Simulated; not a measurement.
**HfIn$_{26}$P$_{27}$ (charge +1): single-point calculation (part 2 of 2)**

The same run, continued: HfIn$_{26}$P$_{27}$ (defect cell, 54 atoms in the cell, total charge +1); DFT PBE, scalar-relativistic, plane waves, PAW, spin-polarised; cutoff 420 eV, 1×1×1 k-mesh, Gaussian smearing of 0.05 eV, collinear spins. The structure derives from an entry of the Crystallography Open Database.

### Output, continued
```
  k-point 0 ↑: bands = ["-53.9120", "-22.6570", "-22.6163", "-22.5794", "-6.3309", "-6.3102", "-6.2915", "-6.2802", "-6.2710", "-6.2663", ... 95 levels left out ..., "-5.9190", "-5.9180", "-5.9166", "-5.9123", "-5.9089", "-5.9057", "-5.9034", "-5.9016", "-5.8988", "-5.8929", "-5.8898", "-5.8853", "-5.8816", "-5.8791", "-5.8767", "-5.8700", "-5.8674", "-5.8670", "-5.8607", "-5.8429", "-5.8385", "-5.8118", "-5.7644", "-5.7463", "-5.6771", "-5.6485", "-5.6449", "-5.6139", "-5.6107",
      "-3.9851", "-3.9117", "-3.9037", "-3.8992", "-3.8923", "-3.8745", "-3.8662", "-3.7926", "-3.3549", "-3.1201", "-2.4951", "-2.3678", "-2.2828", "-2.2494", "-2.2244", "-2.1958", "-2.1183", "-2.0098", "-1.9076", "-1.8463", "-1.7322", "-1.5716", "-1.3605", "-1.2610", "-1.2127", "-1.1057", "-1.0689", "-0.9398", "-0.9307", "-0.8163", "-0.7980", "-0.6947", "-0.1737", "-0.0789", "2.2588", "2.3228", "2.3933", "2.4973", "2.5380", "2.5777",
      "2.6444", "2.6704", "2.7701", "2.8330", "2.9260", "2.9827", "3.0033", "3.1403", "3.1874", "3.2468", "3.3647", "3.3988", "3.4396", "3.5463", "3.6447", "3.7615", "3.8215", "3.9475", "4.0227", "4.2884", "4.3593", "4.5291", "4.6868", "4.7071", "4.8576", "4.9258", "5.0710", "5.1185", "5.2675", "5.3063", "5.3983", "5.5783", "5.6742", "5.8553", "5.8895", "5.9951", "6.1532", "6.1993", "6.2267", "6.2688",
      "6.2963", "6.3710", "6.4045", "6.4551", "6.4852", "6.5313", "6.5643", "6.5832", "6.6280", "6.6803", "6.7317", "6.7600", "6.8088", "6.8546", "6.8559", "6.8825", "6.9276", "6.9705", "7.0269", "7.1101", "7.1700", "7.2120", "7.2405", "7.3014", "7.3558", "7.4327", "7.5632", "7.5846", "7.6447", "7.7035", "7.8119", "7.8582", "7.9761", "8.0228", "8.1376", "8.3454", "8.7900", "9.0305", "9.1257", "9.2300",
      "9.2869", "9.3327", "9.4736", "9.5541", "9.6443", "9.7301", "9.8085", "9.8354", "9.9313", "10.0045", "10.1374", "10.1727", "10.2461", "10.2729", "10.3553", "10.4332", "10.4954", "10.5272", "10.5667", "10.7180", "10.8119", "10.9201", "11.0670", "11.1368", "11.1987", "11.2580", "11.3984", "11.4299", "11.4765", "11.5905", "11.6367", "11.7064", "11.7691", "11.8450", "11.9067", "11.9290", "11.9584", "12.0645", "12.1238", "12.1918",
      "12.2535", "12.2721", "12.3574", "12.4246", "12.5336", "12.5558", "12.6197", "12.6810", "12.7449", "12.7663", "12.8551"]
  k-point 0 ↓: bands = ["-53.9120", "-22.6570", "-22.6163", "-22.5794", "-6.3309", "-6.3102", "-6.2915", "-6.2802", "-6.2710", "-6.2663", ... 95 levels left out ..., "-5.9190", "-5.9180", "-5.9166", "-5.9123", "-5.9089", "-5.9057", "-5.9034", "-5.9016", "-5.8988", "-5.8929", "-5.8898", "-5.8853", "-5.8816", "-5.8791", "-5.8767", "-5.8700", "-5.8674", "-5.8670", "-5.8607", "-5.8429", "-5.8385", "-5.8118", "-5.7644", "-5.7463", "-5.6771", "-5.6485", "-5.6449", "-5.6139", "-5.6107",
      "-3.9851", "-3.9117", "-3.9037", "-3.8992", "-3.8923", "-3.8745", "-3.8662", "-3.7926", "-3.3549", "-3.1201", "-2.4951", "-2.3678", "-2.2828", "-2.2494", "-2.2244", "-2.1958", "-2.1183", "-2.0098", "-1.9076", "-1.8463", "-1.7322", "-1.5716", "-1.3605", "-1.2610", "-1.2127", "-1.1057", "-1.0689", "-0.9398", "-0.9307", "-0.8163", "-0.7980", "-0.6947", "-0.1737", "-0.0788", "2.2588", "2.3228", "2.3933", "2.4973", "2.5380", "2.5777",
      "2.6444", "2.6704", "2.7701", "2.8330", "2.9260", "2.9827", "3.0033", "3.1403", "3.1874", "3.2468", "3.3647", "3.3988", "3.4396", "3.5463", "3.6447", "3.7615", "3.8215", "3.9475", "4.0227", "4.2884", "4.3593", "4.5291", "4.6868", "4.7071", "4.8576", "4.9258", "5.0710", "5.1185", "5.2675", "5.3063", "5.3983", "5.5783", "5.6742", "5.8553", "5.8895", "5.9951", "6.1532", "6.1993", "6.2267", "6.2688",
      "6.2963", "6.3710", "6.4045", "6.4551", "6.4852", "6.5313", "6.5643", "6.5832", "6.6280", "6.6803", "6.7317", "6.7600", "6.8088", "6.8546", "6.8559", "6.8824", "6.9276", "6.9705", "7.0269", "7.1101", "7.1700", "7.2120", "7.2405", "7.3014", "7.3558", "7.4327", "7.5632", "7.5846", "7.6447", "7.7035", "7.8119", "7.8582", "7.9761", "8.0228", "8.1376", "8.3454", "8.7900", "9.0305", "9.1257", "9.2300",
      "9.2869", "9.3327", "9.4736", "9.5541", "9.6443", "9.7301", "9.8085", "9.8354", "9.9313", "10.0045", "10.1374", "10.1727", "10.2461", "10.2729", "10.3553", "10.4332", "10.4954", "10.5272", "10.5667", "10.7180", "10.8119", "10.9201", "11.0670", "11.1368", "11.1987", "11.2580", "11.3984", "11.4299", "11.4765", "11.5905", "11.6367", "11.7064", "11.7691", "11.8450", "11.9067", "11.9290", "11.9584", "12.0645", "12.1238", "12.1918",
      "12.2535", "12.2721", "12.3574", "12.4246", "12.5336", "12.5558", "12.6197", "12.6810", "12.7449", "12.7663", "12.8551"]
--- Löwdin populations: 54 sites ---
  site symbol       q [e]    m [muB]
     0     Hf     25.4350     0.0000
     1     In     12.6870     0.0000
     2     In     12.7181     0.0000
     3     In     12.7563    -0.0000
     4     In     12.6849     0.0000
     5     In     12.7857    -0.0000
     6     In     12.7433     0.0000
     7     In     12.7025    -0.0000
     8     In     12.6912     0.0000
     9     In     12.7529     0.0000
    10     In     12.7133     0.0000
    11     In     12.7079    -0.0000
    12     In     12.7008     0.0000
    13     In     12.7057    -0.0000
    14     In     12.6816    -0.0000
    15     In     12.7192     0.0000
    16     In     12.6997    -0.0000
    17     In     12.7174    -0.0000
    18     In     12.6785    -0.0000
    19     In     12.7496     0.0000
    20     In     12.6857     0.0000
    21     In     12.6909    -0.0000
    22     In     12.8173     0.0000
    23     In     12.6911    -0.0000
    24     In     12.6941    -0.0000
    25     In     12.6889     0.0000
    26     In     12.7267    -0.0000
    27      P      5.1966    -0.0000
    28      P      5.2331     0.0000
    29      P      5.2045    -0.0000
    30      P      5.2439     0.0000
    31      P      5.2382     0.0000
    32      P      5.2303     0.0000
    33      P      5.0449     0.0000
    34      P      5.2395    -0.0000
    35      P      5.2219    -0.0000
    36      P      5.2223     0.0000
    37      P      5.2194    -0.0000
    38      P      5.2503     0.0000
    39      P      5.2137     0.0000
    40      P      5.2969     0.0000
    41      P      5.2511     0.0000
    42      P      5.2615     0.0000
    43      P      5.1795    -0.0000
    44      P      5.2492     0.0000
    45      P      5.1262     0.0000
    46      P      5.2282    -0.0000
    47      P      5.0999    -0.0000
    48      P      5.1947    -0.0000
    49      P      5.2090    -0.0000
    50      P      5.2132    -0.0000
    51      P      5.0735    -0.0000
    52      P      5.2007     0.0000
    53      P      5.2272     0.0000
  spilling = 0.002821 (of n_electrons = 498.000000)
--- Bader charges: 54 sites ---
  site symbol  charge [e]  shift [e]    m [muB]
     0     Hf      1.6891     0.0016     0.0000
     1     In      0.8592     0.0025     0.0000
     2     In      0.8352     0.0017     0.0000
     3     In      0.8419     0.0002     0.0000
     4     In      0.8507     0.0024     0.0000
     5     In      0.7446     0.0019     0.0000
     6     In      0.8366     0.0015     0.0000
     7     In      0.8289     0.0025     0.0000
     8     In      0.8597     0.0025     0.0000
     9     In      0.8027     0.0018     0.0000
    10     In      0.8433     0.0019     0.0000
    11     In      0.8325     0.0016     0.0000
    12     In      0.7849     0.0005     0.0000
    13     In      0.8431     0.0026     0.0000
    14     In      0.8609     0.0015     0.0000
    15     In      0.8346     0.0028     0.0000
    16     In      0.8329     0.0022     0.0000
    17     In      0.8826     0.0012     0.0000
    18     In      0.8726     0.0021     0.0000
    19     In      0.8699     0.0013     0.0000
    20     In      0.8327     0.0020     0.0000
    21     In      0.8543     0.0021     0.0000
    22     In      0.6255     0.0000     0.0000
    23     In      0.8372     0.0020     0.0000
    24     In      0.8613     0.0027     0.0000
    25     In      0.8027     0.0013     0.0000
    26     In      0.7948     0.0012     0.0000
    27      P     -0.7385     0.0017     0.0000
    28      P     -0.8149     0.0024     0.0000
    29      P     -0.9919     0.0011     0.0000
    30      P     -0.8522     0.0028     0.0000
    31      P     -0.8552     0.0022     0.0000
    32      P     -0.8455     0.0015     0.0000
    33      P     -0.7110     0.0009     0.0000
    34      P     -0.8757     0.0024     0.0000
    35      P     -0.9889     0.0013     0.0000
    36      P     -0.8354     0.0020     0.0000
    37      P     -0.7965     0.0018     0.0000
    38      P     -0.8379     0.0019     0.0000
    39      P     -0.8168     0.0021     0.0000
    40      P     -0.9870     0.0011     0.0000
    41      P     -0.9101     0.0018     0.0000
    42      P     -0.8910     0.0027     0.0000
    43      P     -0.7369     0.0018     0.0000
    44      P     -0.8785     0.0022     0.0000
    45      P     -0.6140     0.0010     0.0000
    46      P     -0.8955     0.0019     0.0000
    47      P     -0.7815     0.0000     0.0000
    48      P     -0.7733     0.0014     0.0000
    49      P     -0.8127     0.0024     0.0000
    50      P     -0.7920     0.0019     0.0000
    51      P     -0.5677     0.0014     0.0000
    52      P     -0.7745     0.0019     0.0000
    53      P     -0.8393     0.0022     0.0000
  estimated error of the sums over rays = 5.9e-4 e
```

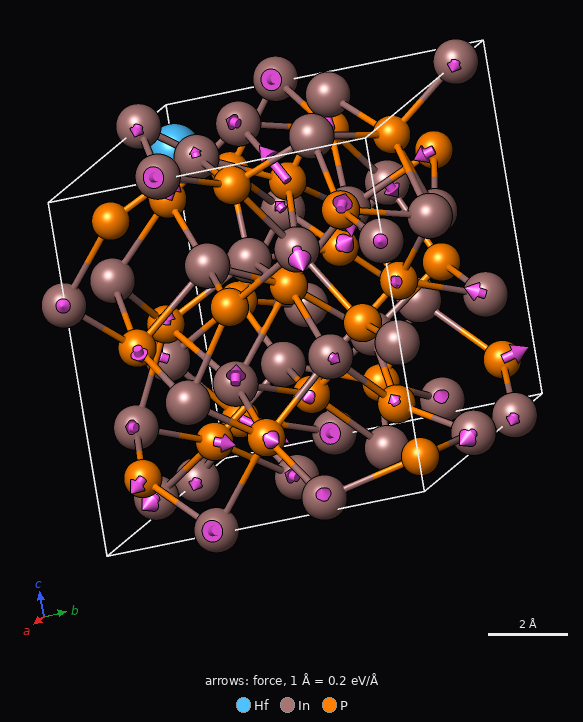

**Figure 1.** Forces on the atoms as pink arrows (ball-and-stick view of the cell of the calculation, seen slightly off an axis); the smallest are left out. The largest act on P28 (0.29 eV/Å); P42 (0.26 eV/Å); P33 (0.24 eV/Å); In27 (0.18 eV/Å), among others. Atoms are counted from 1 in the order of the input and aren't labelled in the picture. 

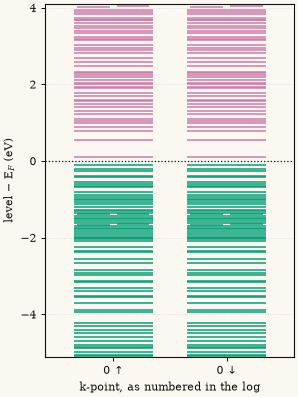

**Figure 2.** Kohn–Sham levels near the Fermi level (dotted) at the few k-points that the log prints; levels within 0.02 eV of each other stand side by side. Among these points the highest filled and lowest empty levels are 0.21 eV apart, which is the gap on the mesh.

The run was set up as follows.

### Input
```yaml
crystal:
  lattice:
    - [0.0, 8.565, 8.565]
    - [8.565, 0.0, 8.565]
    - [8.565, 8.565, 0.0]
  atoms:
    - { symbol: Hf, position: [0.0797692856, 0.0356916971, -0.1111473019], spin: 0.5 }
    - { symbol: In, position: [-0.0625668287, -0.0313985035, 0.4095618692] }
    - { symbol: In, position: [-0.0270605415, -0.0150740623, 0.7048348253] }
    - { symbol: In, position: [0.004387293, 0.3490046301, 0.0110186286] }
    - { symbol: In, position: [-0.0145530737, 0.3187760398, 0.3718309471] }
    - { symbol: In, position: [0.0246053679, 0.3139636082, 0.6526160376] }
    - { symbol: In, position: [-0.021642131, 0.6837655367, 0.0347617392] }
    - { symbol: In, position: [0.0341850948, 0.6855448155, 0.3318005071] }
    - { symbol: In, position: [0.046515611, 0.6538098719, 0.6731951098] }
    - { symbol: In, position: [0.2804325757, 0.019969287, 0.0131536674] }
    - { symbol: In, position: [0.2907384884, -0.0037841879, 0.361959373] }
    - { symbol: In, position: [0.4151556761, -0.0641654498, 0.6426249592] }
    - { symbol: In, position: [0.3410154088, 0.3503451206, -0.0230546451] }
    - { symbol: In, position: [0.3127019432, 0.3538177989, 0.2889240967] }
    - { symbol: In, position: [0.3495254124, 0.3176428323, 0.5994342089] }
    - { symbol: In, position: [0.3663651188, 0.6491989935, 0.0116121148] }
    - { symbol: In, position: [0.3596073932, 0.6589822563, 0.3323542041] }
    - { symbol: In, position: [0.342612787, 0.6423170871, 0.6842206191] }
    - { symbol: In, position: [0.5825488909, 0.0089247686, 0.0486835746] }
    - { symbol: In, position: [0.7034985631, 0.0331208993, 0.2756082478] }
    - { symbol: In, position: [0.6552025649, 0.0155792738, 0.68116375] }
    - { symbol: In, position: [0.6601867181, 0.3366598725, -0.0269735166] }
    - { symbol: In, position: [0.6666659164, 0.3433108264, 0.332982377] }
    - { symbol: In, position: [0.6516225249, 0.3103049555, 0.6686132855] }
    - { symbol: In, position: [0.6583254836, 0.6964995558, -0.0338616022] }
    - { symbol: In, position: [0.6538768032, 0.6409407703, 0.3517762584] }
    - { symbol: In, position: [0.7177278778, 0.6187738751, 0.6764210886] }
    - { symbol: P, position: [0.2261809953, 0.1601503164, 0.1457212079] }
    - { symbol: P, position: [0.180681706, 0.1953161578, 0.4612772082] }
    - { symbol: P, position: [0.1625056356, 0.2281152397, 0.816856028], spin: 0.5 }
    - { symbol: P, position: [0.1584665333, 0.5793241201, 0.1515709365] }
    - { symbol: P, position: [0.1216135386, 0.5063631275, 0.5382018534] }
    - { symbol: P, position: [0.1398697898, 0.5462547911, 0.8706220514] }
    - { symbol: P, position: [0.0725305027, 0.9255887447, 0.1302550859], spin: 0.5 }
    - { symbol: P, position: [0.163046216, 0.8266354089, 0.4494566262] }
    - { symbol: P, position: [0.1920450824, 0.8722253532, 0.7661715224], spin: 0.5 }
    - { symbol: P, position: [0.5174828704, 0.1887920143, 0.156412466] }
    - { symbol: P, position: [0.5409648631, 0.1093183345, 0.5095581052] }
    - { symbol: P, position: [0.5026275966, 0.1627376811, 0.8429098461] }
    - { symbol: P, position: [0.4596806982, 0.4845076709, 0.2196465012] }
    - { symbol: P, position: [0.4753112541, 0.4762049947, 0.5330311477] }
    - { symbol: P, position: [0.5049570925, 0.5385395567, 0.8259700155] }
    - { symbol: P, position: [0.54679498, 0.7750645126, 0.1637161342] }
    - { symbol: P, position: [0.4673626923, 0.8114773624, 0.484046861] }
    - { symbol: P, position: [0.4418823388, 0.8535028432, 0.8822878733] }
    - { symbol: P, position: [0.9132654961, 0.1130186226, 0.1750932383], spin: 0.5 }
    - { symbol: P, position: [0.8583696256, 0.13954096, 0.5239306231] }
    - { symbol: P, position: [0.8441104851, 0.117644392, 0.883497093], spin: 0.5 }
    - { symbol: P, position: [0.859619219, 0.488471929, 0.2071461453] }
    - { symbol: P, position: [0.8195869058, 0.4258642879, 0.5763129232] }
    - { symbol: P, position: [0.7935760749, 0.4842192423, 0.9032058977] }
    - { symbol: P, position: [0.8228681957, 0.9331911304, 0.0618444248], spin: 0.5 }
    - { symbol: P, position: [0.8035819594, 0.8170964124, 0.4566958152] }
    - { symbol: P, position: [0.8369433624, 0.8211186631, 0.7844254193] }
magnetization:
  spin_polarized: true
total_charge: 1
basis:
  ecutwfc: 420
  fft_grid_basis: typed
kpoints:
  mp_grid: { grid: [1, 1, 1] }
hamiltonian:
  xc: pbe
  pseudopotentials: { kind: paw }
scf:
  occupations: { method: gaussian, width: 0.05 }
output:
  forces: true
  stress: false
  eigenvalues: true
  bader: true
  write_density: true
  volumetric_format: npy
  populations: true
```

Command:
```bash
dft run input.yaml --threads 8 --pin off --max-ram 16384MiB --backend cpu --events-out ev --progress --plain --runs-dir out
```

### Key numbers

| quantity | value |
| --- | --- |
| outcome | converged |
| electrons treated | 498 |
| free energy | −181674.2931 eV |
| Fermi energy | 8.241 eV |
| gap on the k-point mesh | 0.21 eV |
| net moment of the cell | 0.00 μB |
| integrated absolute moment | 0.00 μB |
| largest force (length of the vector) | 0.286 eV/Å |
| hardware | 8 threads of Arm Neoverse V2, 24 GiB of memory available, shared host |
| wall time | 1.9 min (CPU time 15 min) |
| peak memory | 2.5 GiB |

The program warns: starting moments were lost or changed. The cell is charged and computed with a neutralising background, so its energy and pressure depend on the cell and aren't those of a real crystal. The mesh needn't hold the band edges, so the true gap of this method can differ. Spin–orbit coupling is left out, which matters for Hf. The k-point mesh may be coarse for a cell of this size, so the results may not be converged.
